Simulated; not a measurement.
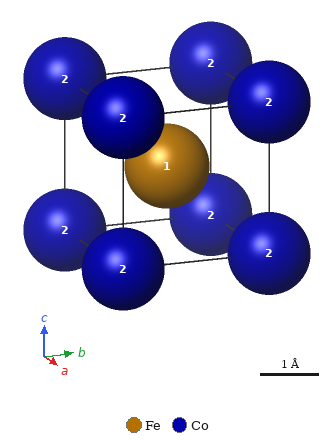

**Figure 1.** The input geometry (spheres-only view of the cell of the calculation, seen slightly off an axis; atoms are numbered from 1 in the order of the input).

Single-point calculation of FeCo

FeCo (Pm-3m, 2 atoms in the cell), computed with DFT, PBE, paw_fr, spin-orbit coupling.

The structure derives from an entry of the Crystallography Open Database. The run did not end well. Figures and captions count atoms from 1; the log counts them from 0 in places.

What the program printed:
```
Warning: output.stress: scf.convergence.dr2_threshold = 1e-7 eV (the SCF's general default) is looser than the 2e-10 eV advised for a printed stress (1e-10 eV for each atom of the cell: 2). What an SCF threshold leaves in a stress goes as its square root, and in the free energy as the threshold itself, and one threshold admits the most on a small cell: of the crystals measured, under no hybrid functional and no lock of the moments, on runs that ended without the residual-converged pass, on stresses that held no estimate of that error, the worst erred by over 100 MPa in a component at 1e-7 eV an atom and by under 5 at 1e-10. Set scf.convergence.dr2_threshold to 2e-10 eV or tighter. The threshold is an SCF's pass mark: one that does not reach it within its budget of iterations ends unconverged, or closes short of it on a stop that the run arms, and scf.convergence.dr2_threshold's page says what that costs each kind of run
Engine: dft, aarch64-unknown-linux-gnu
Pseudopotentials: kind: paw_fr
Pseudopotential: Fe, paw_fr, valence charge 16, recommended cutoff 420 eV (normal), Fe.paw#standard-fr
Pseudopotential: Co, paw_fr, valence charge 17, recommended cutoff 420 eV (normal), Co.paw#standard-fr
Functional definition: PBE
  parameter kappa = 0.804
  parameter beta = 0.06672455060314922
  exchange = pbe_x(kappa = kappa, mu = beta*pi^2/3)
  correlation = pbe_c(beta = beta)
Crystal: 2 atoms, lattice volume = 20.952 Å³
Basis set: ecut = 550 eV, 619 PW (Γ), exchange–correlation on 48×48×48 points (8 copies of the dense FFT grid, shifted against one another)
Bands: 42, of which v1, the nominal top of the filled ones, is band 33 counted from 1 (32 counted from 0)
Symmetry: 8 space group operations + 8 with time reversal
Magnetic group: BNS 123.345 (UNI 1005), of the structure as read, at distance tolerance 2.8e-5 Å
k-points: 288 of 2744 (time reversal used)
Projection manifold: j_resolved (fully-relativistic pseudo-atomic orbitals)
Non-local potential: Fe, projectors of the file, l = 0: 3, l = 1: 4, l = 2: 6, l = 3: 2
Non-local potential: Co, projectors of the file, l = 0: 3, l = 1: 4, l = 2: 6, l = 3: 2
PAW form: soft (Blöchl's): semilocal exchange-correlation on the pseudo side does not see the compensation charge
PAW one-centre angular grid: Fe, 590 points (default); XC on 64 Gauss nodes
PAW one-centre angular grid: Co, 590 points (default); XC on 64 Gauss nodes
Initial density: superposition of atomic densities (chi_scale 0.1, normalization cell)
Starting moments: Σ|m| = 5.11 μB on 2 of 2 sites
Initial wavefunctions: pseudopotential atomic-orbital guess
Functional: x = pbe(κ = 0.804, μ = 0.2195149727645171), c = pbe(β = 0.06672455060314922)
SCF iter   1: F=—  HF=-9606.872470 eV  |F-HF|=—  |Δ(HF+E_count)|=         —  Δρ=8.27e-2  dr2=1.13e0  dr2_m=1.34e-1  ethr=3.10e-3  |M|=4.48e0 ∫|m|=4.51e0 μB  |m|>n=0.0e0 m-floor=0.0e0 τ_xc=0.0e0 mc-row=0.0e0  β_m=0.30  ⟨swp⟩=8.5  Hψ=60728  notcnv=0  defer=7
preconditioner: auto → none  [metal: Δε(μ)=0.006 eV  Ē_g=6.631 eV  σ=0.100 eV  W_gap=0.03  n_scr=6 (ndim 8)  ℏωp=33.4 eV  f_vac=0.000  D(μ)=1.43/eV (n_scr^D=18)  sad-step TF]
SCF iter   2: F=—  HF=-9606.963520 eV  |F-HF|=—  |Δ(HF+E_count)|=   9.11e-2  Δρ=7.34e-2  dr2=7.23e-1  dr2_m=1.78e-1  ethr=3.10e-3  |M|=4.43e0 ∫|m|=4.50e0 μB  |m|>n=0.0e0 m-floor=0.0e0 τ_xc=7.4e-4 mc-row=0.0e0  β_m=0.30  ⟨swp⟩=2.5  Hψ=16442  notcnv=0  defer=661
SCF iter   3: F=—  HF=-9607.078242 eV  |F-HF|=—  |Δ(HF+E_count)|=   1.15e-1  Δρ=9.28e-2  dr2=1.57e0  dr2_m=9.79e-2  ethr=2.19e-3  |M|=4.44e0 ∫|m|=4.52e0 μB  |m|>n=0.0e0 m-floor=0.0e0 τ_xc=1.2e-3 mc-row=0.0e0  β_m=0.30  ⟨swp⟩=2.4  Hψ=18203  notcnv=0  defer=661
SCF iter   4: F=—  HF=-9607.026501 eV  |F-HF|=—  |Δ(HF+E_count)|=   5.17e-2  Δρ=2.58e-2  dr2=3.64e-2  dr2_m=3.20e-2  ethr=2.19e-3  |M|=4.42e0 ∫|m|=4.53e0 μB  |m|>n=0.0e0 m-floor=0.0e0 τ_xc=1.3e-3 mc-row=0.0e0  β_m=0.30  ⟨swp⟩=2.0  Hψ=16034  notcnv=0  defer=658
SCF iter   5: F=—  HF=-9607.054655 eV  |F-HF|=—  |Δ(HF+E_count)|=   2.82e-2  Δρ=3.06e-2  dr2=5.62e-2  dr2_m=4.49e-2  ethr=1.10e-4  |M|=4.40e0 ∫|m|=4.53e0 μB  |m|>n=0.0e0 m-floor=0.0e0 τ_xc=1.4e-3 mc-row=0.0e0  β_m=0.30  ⟨swp⟩=2.3  Hψ=18384  notcnv=0  defer=658
SCF iter   6: F=—  HF=-9607.068666 eV  |F-HF|=—  |Δ(HF+E_count)|=   1.40e-2  Δρ=2.02e-2  dr2=7.13e-3  dr2_m=1.97e-2  ethr=1.10e-4  |M|=4.39e0 ∫|m|=4.55e0 μB  |m|>n=0.0e0 m-floor=0.0e0 τ_xc=1.6e-3 mc-row=0.0e0  β_m=0.30  ⟨swp⟩=2.0  Hψ=13647  notcnv=0  defer=660
```

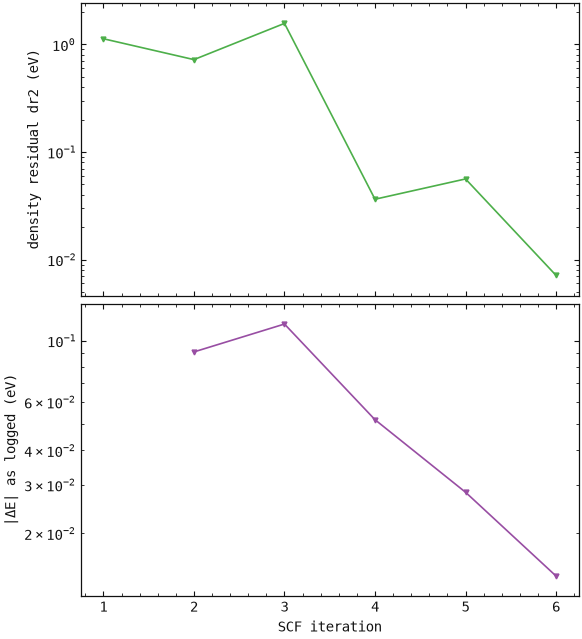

**Figure 2.** Convergence of the self-consistent field: density residual dr2 and size of the energy change against the SCF iteration. The run ended after 6 iterations.

```
Error: SIGTERM received: cancelled by the caller after 6 completed SCF iterations
```

The run was set up as follows.

The input:
```yaml
crystal:
  lattice:
    - [2.7568348684, 0.0, 0.0]
    - [0.0, 2.7568348684, 0.0]
    - [0.0, 0.0, 2.7568348684]
  atoms:
    - { symbol: Fe, position: [0.5, 0.5, 0.5], spin: 3.09, spin_axis: [0, 0, 1] }
    - { symbol: Co, position: [0.0, 0.0, 0.0], spin: 2.02, spin_axis: [0, 0, 1] }
basis:
  ecutwfc: "550 eV"
kpoints:
  mp_grid: { grid: [14, 14, 14] }
hamiltonian:
  xc: pbe
  pseudopotentials: { kind: paw_fr }
scf:
  occupations: { method: gaussian, width: 0.1 }
output:
  forces: true
  eigenvalues: true
  stress: true
magnetization:
  noncollinear: true
  spin_orbit: true
```

Run as:
```bash
dft run input.yaml --threads 1 --pin off --max-ram 2560MiB --backend cpu --events-out ev --progress --plain --runs-dir out
```

Outcome:

- outcome: stopped at the time limit
- space group (tolerance 0.01 Å): Pm-3m (221)
- hardware: 1 thread of Arm Neoverse V1, 24 GiB of memory available, shared host
- wall time: 66 s
- peak memory: 0.9 GiB

Settings chosen away from the usual ones: basis.ecutwfc set to 550 eV (from 420); hamiltonian.pseudopotentials set to {"kind": "paw_fr"}; magnetization set to {"noncollinear": true, "spin_orbit": true} (from {"spin_polarized": true}). The run was cut off by its time limit, so the output is incomplete. The program warns: the SCF threshold is looser than advised for the printed stress.
